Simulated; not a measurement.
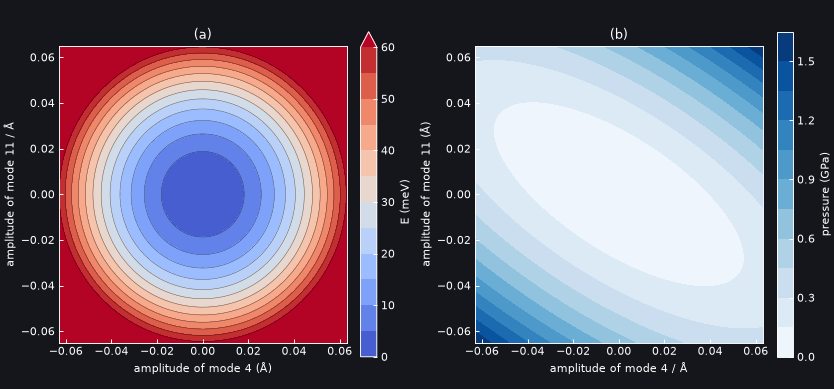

HfN (Fm-3m, No. 225; 4 atoms in the cell). The energy is mapped over two normal modes frozen in (zone-centre modes of the 4-atom cell of this scan, which folds in the wave vector (0, 1/2, 1/2) of the primitive cell). First axis: amplitude of mode 4 (150 cm⁻¹), largest displacement. Second axis: amplitude of mode 11 (519 cm⁻¹), largest displacement. Nothing is relaxed (the cell and all other modes fixed). The scan uses a 7 × 7 grid; 25 points were computed and 24 follow by symmetry. Points are written as (first, second). All energies are given in meV per cell relative to the lowest grid point. Computed with an electronic-structure code, DFT LDA, scalar-relativistic, plane waves, PAW. Settings: cutoff 520 eV, k-mesh 14×14×10 in the order of the run's cell vectors, gaussian smearing 0.15 eV, no spin polarisation.

Panel (a) is the energy and panel (b) the computed pressure on the same grid.

The picture shows filled contours, one colour for all values above the top of the scale. Between grid points the surface is interpolated.

**How does the pressure vary over the map, and what is it at the lowest grid point?**

It runs from 0.02 GPa at (0.000 Å, 0.000 Å) to 1.64 GPa at (−0.063 Å, −0.065 Å). At the lowest grid point, (0.000 Å, 0.000 Å), it is 0.02 GPa.

| second ↓, first → | −0.063 | −0.042 | −0.021 | 0.000 | 0.021 | 0.042 | 0.063 |
| --- | --- | --- | --- | --- | --- | --- | --- |
| 0.065 | 0.36 | 0.39 | 0.49 | 0.67 | 0.92 | 1.24 | 1.64 |
| 0.043 | 0.21 | 0.17 | 0.20 | 0.30 | 0.48 | 0.74 | 1.06 |
| 0.022 | 0.21 | 0.10 | 0.06 | 0.09 | 0.20 | 0.38 | 0.63 |
| 0.000 | 0.35 | 0.17 | 0.06 | 0.02 | 0.06 | 0.17 | 0.35 |
| −0.022 | 0.63 | 0.38 | 0.20 | 0.09 | 0.06 | 0.10 | 0.21 |
| −0.043 | 1.06 | 0.74 | 0.48 | 0.30 | 0.20 | 0.17 | 0.21 |
| −0.065 | 1.64 | 1.24 | 0.92 | 0.67 | 0.49 | 0.39 | 0.36 |

PAW datasets: the set soft_1.

Run time: the run behind this (4 atoms in its input) took 16 min on 2 threads of Arm Neoverse N1. The command was `dft run input.yaml --threads 2 --pin off --max-ram 4096MiB --backend cpu --events-out ev --progress --plain --runs-dir out`. The host was shared, and the program was a development build.
